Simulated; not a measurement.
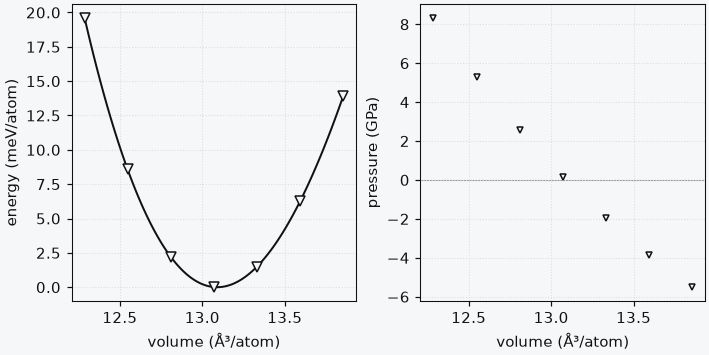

Plotted: energy and pressure against volume for ZnCu, space group Cmmm (No. 65).

Structure:
```yaml
crystal:
  lattice:
    - [1.48804, -2.12128, 0.00000]
    - [1.48804, 2.12128, 0.00000]
    - [0.00000, 0.00000, 4.14075]
  atoms:
    - { symbol: Zn, position: [0.50000, 0.50000, 0.50000] }
    - { symbol: Cu, position: [0.00000, 0.00000, 0.00000] }
```

Computed with an electronic-structure code: plane-wave DFT, no spin polarisation; energies at scaled volumes of the given cell, shape and fractions fixed, counted from the fit's minimum, third-order Birch-Murnaghan fit. Level: PBE.

k mesh 11×11×7; occupations Fermi–Dirac; smearing width 0.05 eV; potentials built-in PAW; wave cutoff 420 eV; density cutoff 1680 eV.

### Give the fitted equation-of-state parameters.

A third-order Birch–Murnaghan fit gives V0 = 13.09 Å³/atom, B0 = 112 GPa and B′ = 5.0.

### What does the pressure do across the range?

It falls from 8.33 GPa at volume 12.29 Å³/atom to −5.51 GPa at 13.85 Å³/atom, and changes sign near 13.09 Å³/atom.

Caveats: the atomic fractions, and in a volume scan the shape, are frozen while scaling, which makes layered, chain and framework solids too stiff.

The computed values:

```json
{"volume (Å³/atom)": "12.29", "energy (meV/atom)": "19.61", "pressure (GPa)": "8.33"}
{"volume (Å³/atom)": "12.55", "energy (meV/atom)": "8.57", "pressure (GPa)": "5.28"}
{"volume (Å³/atom)": "12.81", "energy (meV/atom)": "2.20", "pressure (GPa)": "2.57"}
{"volume (Å³/atom)": "13.07", "energy (meV/atom)": "0.01", "pressure (GPa)": "0.17"}
{"volume (Å³/atom)": "13.33", "energy (meV/atom)": "1.50", "pressure (GPa)": "-1.96"}
{"volume (Å³/atom)": "13.59", "energy (meV/atom)": "6.27", "pressure (GPa)": "-3.84"}
{"volume (Å³/atom)": "13.85", "energy (meV/atom)": "13.91", "pressure (GPa)": "-5.51"}
```

The PBE equation of state behind this (2 atoms in its input) took 18 s (wall time) on 2 threads of Arm Neoverse V1. The host was shared, and the program was a development build.
